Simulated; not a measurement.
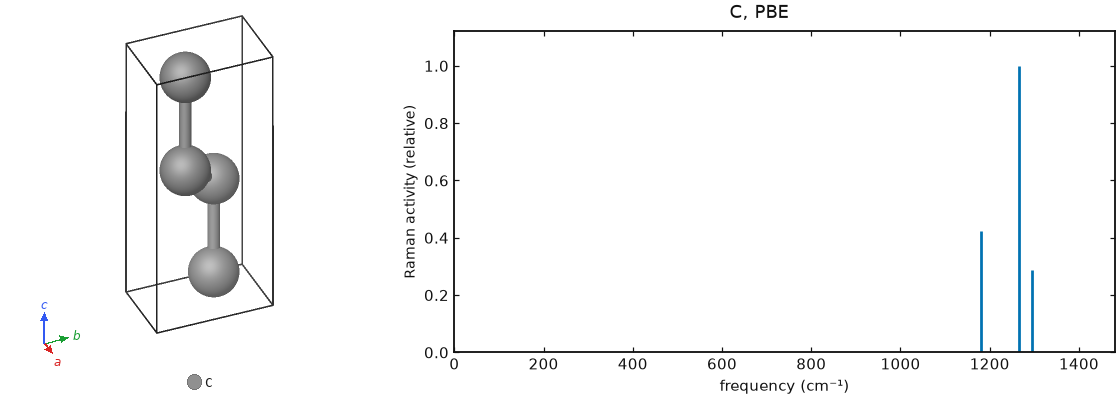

The plot gives the computed Raman spectrum of the zone-centre phonons for C, space group P6_3/mmc (No. 194). The spectrum is scaled to its strongest line. These are zero-field (TO) frequencies; inactive modes don't show. The conventional cell is drawn beside the plot.

Starting cell:
```cif
data_structure
_symmetry_space_group_name_H-M 'P 1'
_symmetry_Int_Tables_number 1
_cell_length_a 2.5116
_cell_length_b 2.5116
_cell_length_c 4.1804
_cell_angle_alpha 90.000
_cell_angle_beta 90.000
_cell_angle_gamma 120.000
_cell_volume 22.84
loop_
_atom_site_label
_atom_site_type_symbol
_atom_site_fract_x
_atom_site_fract_y
_atom_site_fract_z
_atom_site_occupancy
C1 C 0.33333 0.66667 0.06273 1
C2 C 0.66667 0.33333 0.56273 1
C3 C 0.33333 0.66667 0.43727 1
C4 C 0.66667 0.33333 0.93727 1
```

Method: static Raman activity and infrared intensity of zone-centre phonons of an insulator with atoms at rest in the given cell, summed over the level, zero field, imaginary frequencies are negative; plane waves with PAW datasets. Level: PBE, no spin polarisation.

| setting | value |
| --- | --- |
| wave cutoff | 420 eV |
| k mesh | 12×12×6 |
| occupations | fixed |
| pressure | 0 GPa |

Question: Which are the strongest Raman lines?

Answer: The strongest Raman line is at 1264.7 cm⁻¹, followed by 1179.8 (42 % of it) and 1294.4 (29 % of it).

Note: response not fully shown to be converged on the k mesh.

The PBE phonon run behind this took 10 min of wall time on one thread of Arm Neoverse V2, with a peak memory of 2.4 GiB. Launch command: `dft run input.yaml --threads 1 --pin off --max-ram 3072MiB --backend cpu --events-out ev --progress --plain --runs-dir out`. The host was shared with other jobs. The program was a development build.
